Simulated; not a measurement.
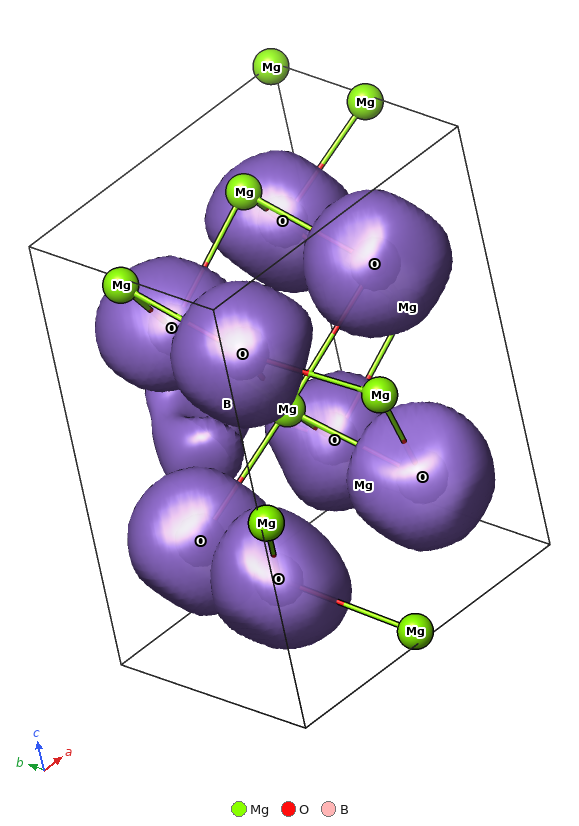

Figure. Mg₈BO₈ (cell with a defect). Isosurface of the electron localisation function at 0.65 (purple), seen slightly off an axis. Core shells and regions of very low density are left out. Sticks mark near contacts.

The SCF solution may not be the lowest one; PAW files of the earlier set (soft_1); spin-polarised.

The calculation used an electronic-structure code, DFT PBE, scalar-relativistic, plane waves, PAW.

Core electrons are frozen (PAW), and the valence fields are smoothed inside the atomic spheres.

### Identify the bonds, lone pairs and shells in this picture.

The surface consists of two regions on O in which the atom's valence shell and bonds are merged, one region wrapped around B (its valence shell) and six regions wrapped around O (the valence shell of each), counted in one cell of 17 atoms. Any copies at cell faces, edges or corners count once. Profiles from the grid: B–O (1.45 Å): the ELF peaks at about 0.85 between the atoms. Mg–O (1.82 Å): the ELF peaks at about 0.85 in the valence shell of O, 0.6 Å from its nucleus, and is about 0.35 at the midpoint; a closed-shell, largely ionic contact.

Run time: the PBE relaxation behind this (17 atoms in its input) took 2.2 min (wall time) on 2 threads of Arm Neoverse V1, with a peak memory of 0.51 GiB. Command: `dft run input.yaml --threads 2 --pin off --max-ram 5120MiB --backend cpu --events-out ev --progress --plain --runs-dir out`. The host was shared, so the time is rough. The program was a development build.
